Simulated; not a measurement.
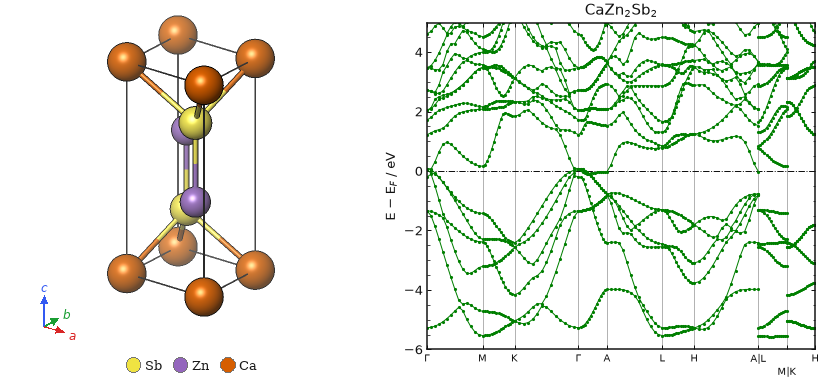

Write a caption that states what the plot shows.

Band structure of CaZn2Sb2, space group P-3m1 (No. 164), 5 atoms in the cell (a = 4.441 Å, c = 7.464 Å (hexagonal axes)), beside the structure. Level of theory: PBE, built-in PAW, no spin polarisation, no spin-orbit coupling, 5×5×3 k mesh, 420 eV cutoff, Fermi-Dirac smearing of 0.05 eV. Energies are counted from the Fermi level.

A metal: bands cross the Fermi level along this path. At H the nearest levels lie 1.80 eV below and 1.24 eV above the Fermi level.

Spin-orbit coupling is left out, which matters for Sb. The bands overlap only a little at an even electron count, and semilocal functionals can close small gaps, so the real material need not be a metal. The k mesh is thin for a metal, so its Fermi level is uncertain. Bands are joined in order of energy, so crossings between the computed points show as kinks or gaps.

Timing: the PBE band structure behind this (5 atoms in its input) needed 12 s (wall time) on 2 threads of Arm Neoverse V2, with a peak memory of 0.59 GiB. The host was shared, so the time is rough. The program was a development build.
